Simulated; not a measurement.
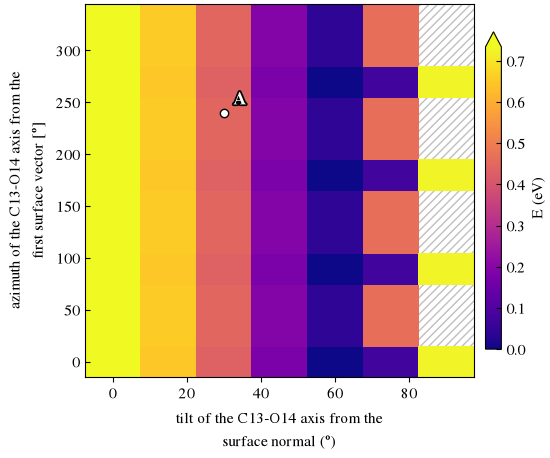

CO on a Ti(100) slab cut from the Fm-3m phase, its upper half relaxed before the scan (12 atoms of substrate and one adsorbate in a 2 × 2 cell). CO stands on one site of a rigid substrate at a fixed height and bond length while its axis is turned; it sits over a hollow of the top layer over the deeper atom Ti5, heights counted from the top plane; the height is held at 1.21 Å. Coordinates scanned: (1) tilt of the C13-O14 axis from the surface normal; (2) azimuth of the C13-O14 axis from the first surface vector. The grid has 7 × 12 points; 12 points were computed and 64 follow by symmetry. At 8 points there is no value (left out of the scan, as a rule where atoms come close). Points are written as (first, second). All energies are given in eV relative to the lowest grid point. The runs have no spin polarisation; a magnetic state may lie lower. Method: DFT PBE, scalar-relativistic, plane waves, PAW. Settings: cutoff 420 eV, k-mesh 5×5×1, gaussian smearing 0.1 eV, no spin polarisation.

The picture shows one coloured cell a grid point, one colour for all values above the top of the scale, hatched blanks where no value was computed, the point A.

Q: Which way does the force act at A, and how strong is it?

A: A, at (30°, 240°), is not a stationary point. The computed force is 0.016 eV for each degree towards larger values of the first coordinate and 0.0005 eV for each degree towards larger values of the second coordinate.

PAW datasets: the set soft_1.

Time and hardware: the run behind this (14 atoms in its input) needed 16 min of wall time on 2 threads of Arm Neoverse V1. The command was `dft run input.yaml --threads 2 --pin off --max-ram 6144MiB --backend cpu --events-out ev --progress --plain --runs-dir out`. The host was shared with other jobs. The program was a development build.
